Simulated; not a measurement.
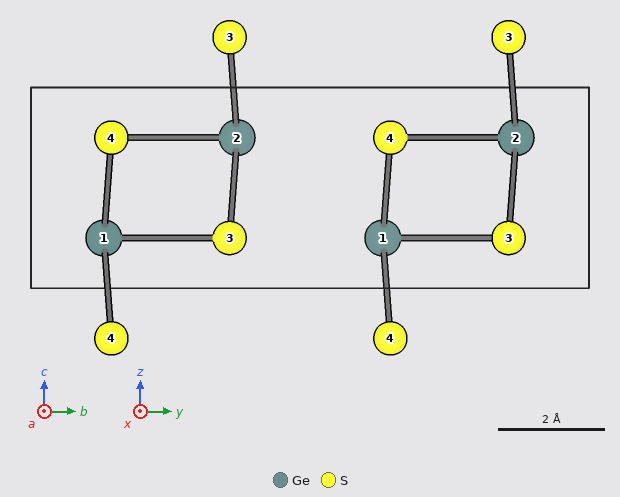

A scan of solid GeS (Cmcm): the ratio of the cell's length along z to its lengths across, counted as 1 for the reference, is changed at fixed volume (a c/a path), with the atoms kept at their fractional coordinates. x, y and z are the Cartesian axes of the input. The picture shows the reference cell. Style: ball-and-stick. Shown: the conventional cell (2 times the calculation's cell), repeated 1 × 1 × 1 with one cell outlined, along the a axis. Lengths and directions refer to the drawn axes.

Level of theory: DFT PBEsol, scalar-relativistic, plane waves, PAW. Settings: plane-wave cutoff 420 eV; k-point mesh 10 × 10 × 10; occupations gaussian; smearing width 0.03 eV; no spin polarisation. Energies (free energies at the smearing named) are counted from the relaxed crystal.

```
CELL_PARAMETERS angstrom
1.90590 -5.27562 0.00000
1.90590 5.27562 0.00000
0.00000 0.00000 3.79550
ATOMIC_POSITIONS crystal
Ge 0.86944 0.13056 0.25000
Ge 0.13056 0.86944 0.75000
S 0.64408 0.35592 0.25000
S 0.35592 0.64408 0.75000
```

What energies does the calculation give (the relative ratio: 0.80, 0.85, 0.92, 0.96, 1.00, 1.05, 1.10, 1.20, 1.30)?

Answer.
```csv
axial ratio over its reference value,energy change (meV/atom)
0.80,153.0
0.85,83.7
0.92,23.1
0.96,5.9
1.00,0.0
1.05,8.5
1.10,32.4
1.20,114.6
1.30,224.1
```

The lowest computed point lies at the relative ratio 1.00 (0.0 meV/atom). The end points stand at 153.0 meV/atom (0.80) and 224.1 meV/atom (1.30). The distortion keeps the space group Cmcm. At the relative ratio 1.30 the cell of the drawing goes a 3.812 → 3.493 Å, b 10.551 → 9.668 Å, c 3.795 → 4.521 Å. The band gap on the mesh, 0.19 eV in the reference, closes at 0.80, 0.85, 0.92, 0.96, 1.20, 1.30.

The computed profile:

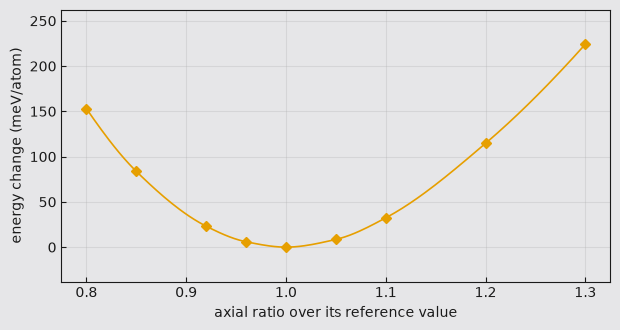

Time and hardware: 9 of the runs behind this (PBEsol single point; inputs of 4 atoms) took 16 to 23 s of wall time each (median 17 s), on one thread of Arm Neoverse V2. Launch command: `dft run input.yaml --threads 1 --pin off --max-ram 2560MiB --backend cpu --events-out ev --progress --plain --runs-dir out`. The hosts were shared, and the program was a development build.
